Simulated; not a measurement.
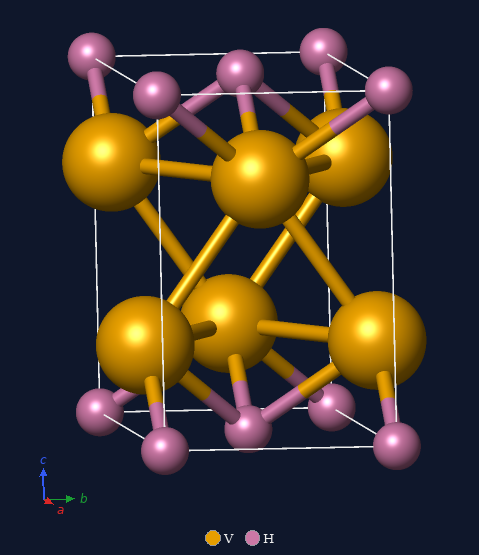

The crystal in a ball-and-stick representation, seen slightly off an axis. One conventional unit cell is framed, with atoms on its boundary repeated. Cell: a = 4.43 Å, b = 2.95 Å, c = 4.45 Å, α = 90.00°, β = 97.14°, γ = 90.00°.

Origin of the cell: a structure as deposited in the Crystallography Open Database. Earlier steps of the study may have refined or changed the cell and positions. It was the input of a calculation with the program.

### State composition, symmetry and coordination.

Formula: V2H. The structure has C2/m (No. 12) symmetry and a base-centred monoclinic lattice. Content of the cell: 4 V, 2 H (Z = 2). The coordination, counted out to bonding distance, is V 9 and H 6. Some metal-metal contacts may not be counted.

Method used: DFT PBE, scalar-relativistic, plane waves, PAW. It ran with E_cut = 420 eV, k-points about 0.14 Å⁻¹ apart, Gaussian smearing of 0.1 eV, no spin polarisation.

### Classify it as metallic or gapped, with the value.

No gap: in this calculation bands cross the Fermi level.

### How charged are the atoms, by the Bader scheme?

V +0.33 e; H -0.67 e.

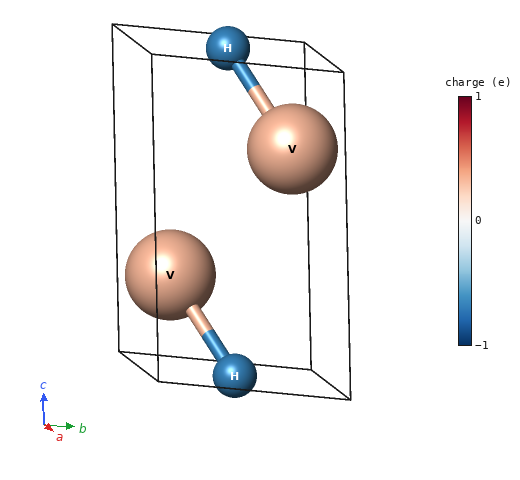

The atoms coloured by those charges. The run's cell of 3 atoms is drawn, so axes and origin can differ from the first picture.

### Is the structure in equilibrium?

Yes. All forces vanish to within 0.01 eV/Å. The pressure is 0.0 GPa, close to zero.

Cost: the PBE single point behind this (3 atoms in its input) took 74 s of wall time on one thread (processor not recorded). The program was a development build.
